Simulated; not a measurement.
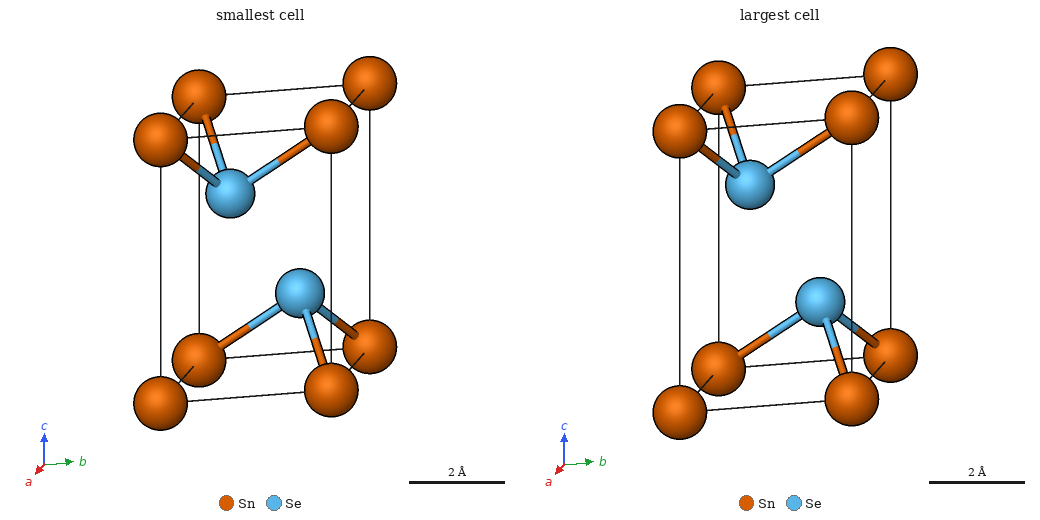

SnSe2, cadmium iodide (CdI₂, 1T) type, space group P-3m1 (No. 164), relaxed (cell and atoms, zero pressure) with four choices of dispersion term on top of PBEsol; the smallest and the largest of the relaxed conventional cells are drawn to one scale (sticks follow a distance rule). The start was a structure as deposited in the Crystallography Open Database.

Alike in all runs: unnamed code; functional PBEsol; potentials built-in PAW; cutoff 420 eV; k mesh 8 × 8 × 5 on the run's cell of 3 atoms; occupations fermi-dirac, width 0.05 eV; no spin polarisation; no spin-orbit coupling.

```tsv
level	volume (Å³/atom)	a (Å)	c (Å)	gap (eV)
D3(BJ)-ATM	24.08	3.795	5.793	0.25
D4	?	?	?	?
D3(BJ)	23.91	3.793	5.759	0.21
none	25.89	3.820	6.146	0.61
```

Question: What does D4 give?

Answer: Volume 24.46 Å³/atom; a 3.802 Å; c 5.863 Å; gap 0.34 eV. That is between D3(BJ)-ATM and none in volume.

Question: Order the levels by the relaxed volume, smallest first.

Answer: D3(BJ) (23.91 Å³/atom), D3(BJ)-ATM (24.08 Å³/atom), D4 (24.46 Å³/atom), none (25.89 Å³/atom). Rows within a few tenths of a per cent can't be told apart.

Gaps are the least found on the k-mesh, which misses some points of high symmetry; where the band edges lie there, the true gap is smaller, at times by an eV.

Caveat: the plane-wave basis is chosen anew once the cell has moved, so the energies of steps on either side of that aren't comparable; semilocal functionals give gaps below the measured ones; gaps of a few tenths of an eV or less are fragile: at this level of theory the bands may already be inverted off the mesh, while measured gaps, where the compound is known, are often wider than semilocal functionals give.

Run times: 4 timed runs behind this (inputs of 3 atoms) took 12 to 18 s of wall time each, on 2 threads of Intel Xeon Platinum 8375C (Ice Lake). For example: PBEsol cell relaxation, 12 s; PBEsol+D4 cell relaxation, 16 s; PBEsol+D3(BJ) cell relaxation, 18 s. Launch command: `dft run input.yaml --threads 2 --pin off --max-ram 5632MiB --backend cpu --events-out ev --progress --plain --runs-dir out`. This isn't a like-for-like benchmark. The hosts were shared, and the program was a development build.
